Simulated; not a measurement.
# TaN: 6 runs along one coordinate

System: TaN (P-62m, 6 atoms in the cell).
Method: DFT, PBEsol, all-electron PAW with datasets made for the crystal, scalar-relativistic, no spin polarisation.

The 6 runs differ only in the geometry, by a strain of the cell at fixed fractional positions. Against run 4, the strain is εzz = η. The structure derives from an entry of the Crystallography Open Database.

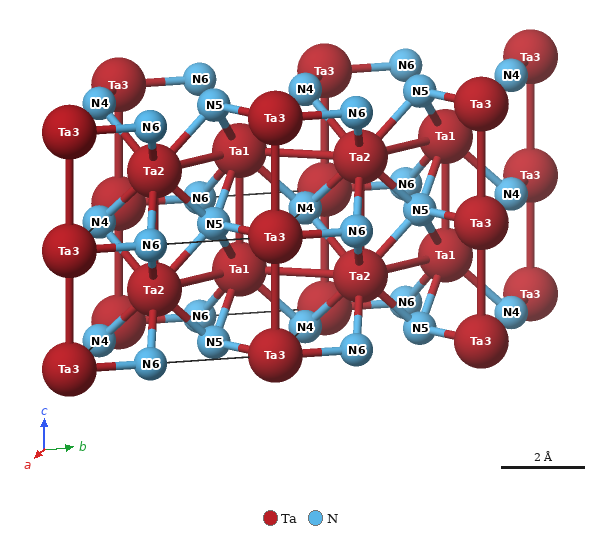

Figure 1. The structure of run 4 (ball-and-stick view of the cell of the calculation, repeated 1 × 2 × 2, seen slightly off an axis; atoms are numbered from 1 in the order of the input).

### Input of run 4
```yaml
crystal:
  lattice:
    - [5.1960008669, 0.0, 0.0]
    - [-2.5980004334, 4.4998687488, 0.0]
    - [0.0, 0.0, 2.94011]
  atoms:
    - { symbol: Ta, position: [0.3333333333, 0.6666666667, 0.5] }
    - { symbol: Ta, position: [0.6666666667, 0.3333333333, 0.5] }
    - { symbol: Ta, position: [0.0, 0.0, 0.0] }
    - { symbol: "N", position: [0.39285, 0.0, 0.0] }
    - { symbol: "N", position: [0.60715, 0.60715, 0.0] }
    - { symbol: "N", position: [0.0, 0.39285, 0.0] }
kpoints:
  mp_grid: { grid: [6, 6, 9] }
scf:
  occupations: { method: fermi_dirac, width: 0.01 }
hamiltonian:
  xc: pbesol
  pseudopotentials: { kind: all_electron, datasets: crystal }
output:
  forces: true
  stress: true
  eigenvalues: true
  efg: { contact_densities: true }
```

Command:
```bash
dft run input.yaml --threads 2 --pin off --max-ram 8192MiB --backend cpu --events-out ev --progress --plain --runs-dir out
```

Run 3 differs from it as follows:
```diff
-    - [0.0, 0.0, 2.94011]
+    - [0.0, 0.0, 2.88189]
```

### Results, with one run withheld

| run | strain parameter η (%) | free energy per atom, from the lowest run given (meV) | pressure (GPa) |
| --- | --- | --- | --- |
| 1 | −3.9604 | 9.12 | 7.08 |
| 2 | −2.9703 | 0.00 | 3.22 |
| 3 | −1.9802 | ? | ? |
| 4 | 0.0000 | 2.98 | −6.98 |
| 5 | 0.9901 | 12.71 | −9.93 |
| 6 | 1.9802 | 26.48 | −12.68 |

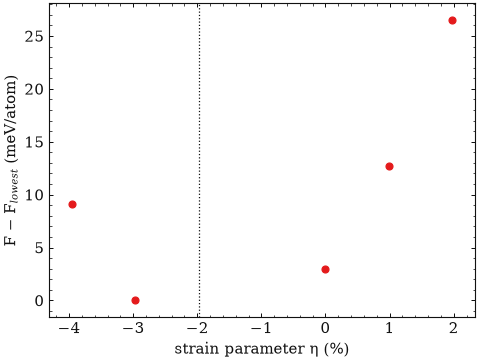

Figure 2. Free energy per atom of the runs given; the dotted line marks run 3.

Fit the runs given and predict run 3.

A cubic polynomial in the coordinate, fitted to the 5 runs given, misses them by at most 0.06 meV per atom. With x = η + 0.7921, it reads F = −1.9391 + 4.3719 x + 2.2872 x² − 0.061028 x³ (meV per atom). At run 3 it gives −3.80 meV per atom, and the run itself gives −3.64. The fit has its minimum at η = −1.7138 %.

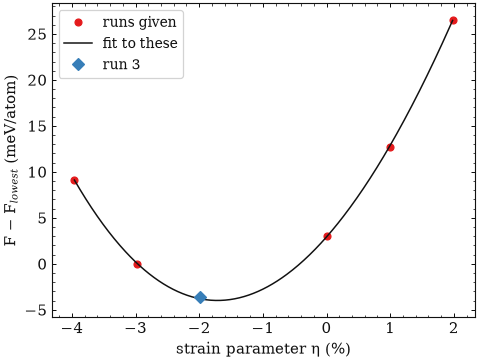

Figure 3. The fit and the withheld run.

### Output, shortened to warnings, some set-up lines, iterations and results (run 3)
```
Basis set: ecut = 520 eV, 1811 PW (Γ), exchange–correlation on 80×80×48 points (8 copies of the dense FFT grid, shifted against one another)
Symmetry: 12 space group operations
k-points: 35 of 324 (time reversal used)
Initial density: superposition of atomic densities (neutral atoms: chi_scale 0, normalization atom)
[...]
SCF iter   1: F=—  HF=-1277800.741727 eV  |F-HF|=—  |Δ(HF+E_count)|=         —  Δρ=2.03e-1  dr2=3.28e1  ethr=3.51e-2  ⟨swp⟩=2.0  Hψ=10580  notcnv=0
SCF iter   2: F=—  HF=-1277792.486013 eV  |F-HF|=—  |Δ(HF+E_count)|=    8.26e0  Δρ=5.42e-2  dr2=1.34e0  ethr=1.40e-3  ⟨swp⟩=2.1  Hψ=9821  notcnv=0
SCF iter   3: F=—  HF=-1277792.059375 eV  |F-HF|=—  |Δ(HF+E_count)|=   4.27e-1  Δρ=3.07e-2  dr2=3.29e-1  ethr=1.39e-3  ⟨swp⟩=3.0  Hψ=4678  notcnv=0
SCF iter   4: F=—  HF=-1277791.999936 eV  |F-HF|=—  |Δ(HF+E_count)|=   5.94e-2  Δρ=1.23e-2  dr2=4.02e-2  ethr=3.43e-4  ⟨swp⟩=3.2  Hψ=5444  notcnv=0
SCF iter   5: F=—  HF=-1277791.995753 eV  |F-HF|=—  |Δ(HF+E_count)|=   4.18e-3  Δρ=2.70e-3  dr2=2.42e-3  ethr=4.19e-5  ⟨swp⟩=3.1  Hψ=5299  notcnv=0  defer=1
SCF iter   6: F=—  HF=-1277791.997791 eV  |F-HF|=—  |Δ(HF+E_count)|=   2.04e-3  Δρ=5.50e-4  dr2=1.58e-4  ethr=2.52e-6  ⟨swp⟩=3.2  Hψ=4706  notcnv=0  defer=2
SCF iter   7: F=—  HF=-1277791.997788 eV  |F-HF|=—  |Δ(HF+E_count)|=   3.57e-6  Δρ=1.56e-4  dr2=1.19e-5  ethr=1.65e-7  ⟨swp⟩=2.9  Hψ=4684  notcnv=0
SCF iter   8: F=—  HF=-1277791.997773 eV  |F-HF|=—  |Δ(HF+E_count)|=   1.45e-5  Δρ=5.61e-5  dr2=1.89e-6  ethr=1.24e-8  ⟨swp⟩=3.0  Hψ=3981  notcnv=0
SCF iter   9: F=—  HF=-1277791.997773 eV  |F-HF|=—  |Δ(HF+E_count)|=   3.96e-8  Δρ=1.78e-5  dr2=4.28e-7  ethr=1.97e-9  ⟨swp⟩=3.0  Hψ=4823  notcnv=0
SCF iter  10: F=-1277791.997773 eV  HF=-1277791.997773 eV  |F-HF|=2.07e-8  |Δ(HF+E_count)|=   1.66e-7  Δρ=7.13e-6  dr2=3.76e-8  ethr=4.46e-10  ⟨swp⟩=3.0  Hψ=4064  notcnv=0
SCF 1 converged in 10 iterations: F = -1277791.997773 eV  dr2 = 3.76e-8
  Residual-converged pass: ⟨swp⟩=3.3  Hψ=4287  notcnv=0  max |occ|·‖R‖ = 6.6e-6 eV (tolerance 6.7e-6 eV)  dr2=3.78e-8  dr2_onsite=3.48e-8  max |Δocc| = 3.9e-11
SCF converged after 10 iterations
Free energy (F): -1277791.997773 eV
Harris-Foulkes:  -1277791.997773 eV  (|F-HF|=2.07e-8)
Internal energy: -1277791.997431 eV  (E = F + TS)
E sigma→0 (E₀):  -1277791.997602 eV
Entropy (-TS):   -0.000342 eV (-0.057 meV/atom)
Past the cutoff: the bands carry plane waves up to 1.75 times it, of which those up to 1.5 times it add -0.000259 eV an atom, each by itself; the spheres take 0.000178 eV an atom off the energy for waves past 1.75 times it
By the cutoff:   a pressure is off by up to 0.007 GPa (1.2 times the spheres' own share and the shells' term, over an atom's volume, and 0.004 GPa: a bound that held against runs at twice the plane waves)
Past the cutoffs: a stress includes 0.0023 GPa for waves and charges beyond them, in addition to the slope of what the spheres take
In the spheres:  the bands' charges fall short by 1.4e-6 e at most (sound up to 1e-3)
Fermi energy:    24.783286 eV
--- Per-component energies (eV) ---
  E_band       = 221.631708
  E_kinetic    = 1609.349675
  E_local      = -15111.085866  (includes V_loc(G=0)·N_el)
  E_nonlocal   = -5013.979287
  E_hartree    = 7425.040237
  E_xc         = -604.118768
  E_vxc        = -789.580570  (∫ρ·V_xc dr)
  E_paw        = -1300868.809480  (= ΣΔE_a)
  E_vpaw       = -48024.413740  (= ΣTr[D̂ρ^β])
  E_ewald      = -17929.671049
  E_smearing   = -0.000342  (= −TS)
  E_closure    = 52701.277106  (closes the sum)
  Σ components = -1277791.997773   (vs F -1277791.997773, Δ=0.00e0)
  The terms above E_closure are by the made datasets' own strengths, without shells solved beside the bands.
--- Forces (eV/Å), atoms counted from 1 ---
  atom   1  Ta    -0.00000000     0.00000000     0.00000000
  atom   2  Ta     0.00000000     0.00000000    -0.00000000
  atom   3  Ta     0.00000000    -0.00000000    -0.00000000
  atom   4  N     -0.02311799     0.00000000    -0.00000000
  atom   5  N      0.01155899     0.02002076    -0.00000000
  atom   6  N      0.01155899    -0.02002076    -0.00000000
  max |Σ_I F_I| component: 1.82e-16 eV/Å
--- Stress (GPa, compression-positive) ---
       -1.319646       0.000000       0.000000
        0.000000      -1.319646       0.000000
        0.000000       0.000000       1.445599
  P = ⅓ Tr σ = -0.3979 GPa (-3.979 kbar)
--- PAW observables at the nuclei: V_zz in 10²¹ V/m², potentials from the cell's mean, atoms counted from 1 ---
  atom   1  Ta V_zz =   -19.214129   η = 0.0000   by run symmetry: allowed
            electrostatic potential = -14496.767995 V   contact ρ = 8140151.855245 e/Å³
[...]
```

Warnings of the run: the field gradients leave out spin–orbit coupling. Spin–orbit coupling is left out, which matters for Ta.

Run times: 6 timed runs behind this (inputs of 6 atoms) needed 62 to 67 s of wall time each (median 64 s), on 2 threads of Arm Neoverse V2. The hosts were shared with other jobs. The program was a development build.
